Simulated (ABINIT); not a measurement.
Input of the run:

```
ndtset 2

pp_dirpath "./"
pseudos "Sn.GGA_PBE-JTH.xml, S.GGA_PBE-JTH.xml"

acell 3*1.0
rprim
    21.1649325958     0.0000000000     0.0000000000
     0.0000000000     7.5343380589     0.0000000000
     0.0000000000     0.0000000000     8.1900730241
ntypat 2
znucl 50 16
natom 8
typat 1 1 1 1 2 2 2 2
xred
     0.8806000000     0.7500000000     0.8802000000
     0.6194000000     0.2500000000     0.3802000000
     0.3806000000     0.7500000000     0.6198000000
     0.1194000000     0.2500000000     0.1198000000
     0.1492000000     0.7500000000     0.5207000000
     0.3508000000     0.2500000000     0.0207000000
     0.6492000000     0.7500000000     0.9793000000
     0.8508000000     0.2500000000     0.4793000000
chkprim 0
chksymtnons 0
tolsym 1.0e-6

ecut 26.0
pawecutdg 48.0

ixc -497498
usekden 1
pawxcdev 0

occopt 3
tsmear 0.05 eV

nstep 100

iomode 3
prtwf 0
prteig 0
prtebands 0
enunit 1
prtden1 1
prtkden1 1

kptopt1 1
ngkpt1 2 4 3
nshiftk1 1
shiftk1 0.0 0.0 0.0
nband1 48
tolvrs1 1.0e-7

iscf2 -2
getden2 1
getkden2 1
nband2 54
nbdbuf2 4
tolwfr2 1.0e-11
kptopt2 -9
ndivsm2 5
prteig2 1
prtvol2 -3
kptbounds2
     0.0000000000     0.0000000000     0.0000000000
     0.0000000000     0.5000000000     0.0000000000
     0.0000000000     0.5000000000     0.5000000000
     0.0000000000     0.0000000000     0.5000000000
     0.0000000000     0.0000000000     0.0000000000
     0.5000000000     0.0000000000     0.0000000000
     0.5000000000     0.5000000000     0.0000000000
     0.5000000000     0.5000000000     0.5000000000
     0.5000000000     0.0000000000     0.5000000000
     0.5000000000     0.0000000000     0.0000000000
```

System: SnS, space group Pnma (No. 62), 8 atoms in the cell.

Computed with ABINIT: r2SCAN, JTH PAW PBE v2.0, no spin polarisation, no spin-orbit coupling, 2×4×3 k mesh, 707 eV cutoff, Fermi-Dirac smearing of 0.05 eV.

What will the band structure look like? The path is Γ–X–S–Y–Γ–Z–U–R–T–Z.

A semiconductor. The gap along this path is 0.96 eV and indirect, from the valence-band top between Y and Γ to the conduction-band bottom between Γ and X; the smallest direct gap is 1.20 eV, between Γ and X. At Γ the lowest conduction band lies only 0.07 eV higher. At T the top valence band lies only 0.07 eV lower. The top valence band spans 1.9 eV and the lowest conduction band 2.0 eV. The direct gaps are 4.62 eV at S, 3.58 eV at Z and 1.66 eV at T.

The k mesh is coarse (spacing up to 0.48 Å⁻¹), so the values aren't converged. The PAW data sets were made with another functional. Spin-orbit coupling is left out, which matters for Sn. LDA, GGA and most meta-GGA functionals understate gaps. In reduced coordinates of the cell that was run, X is (0, 0.5, 0), S is (0, 0.5, 0.5), Y is (0, 0, 0.5), Z is (0.5, 0, 0), U is (0.5, 0.5, 0), R is (0.5, 0.5, 0.5) and T is (0.5, 0, 0.5).

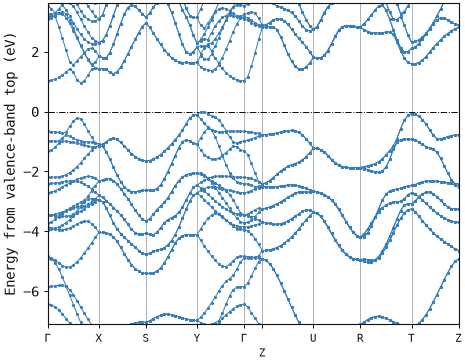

Band structure. Energies are counted from the top of the valence band. The path runs straight from each named point to the next.

Run time: a run of the r2SCAN band structure behind this (8 atoms in its input) took 18 min of wall time on 4 MPI ranks of Intel Xeon Platinum 8488C (Sapphire Rapids). Launch command: `mpirun --bind-to none -np 4 abinit run.abi > log 2>&1`. The host was shared with other jobs.
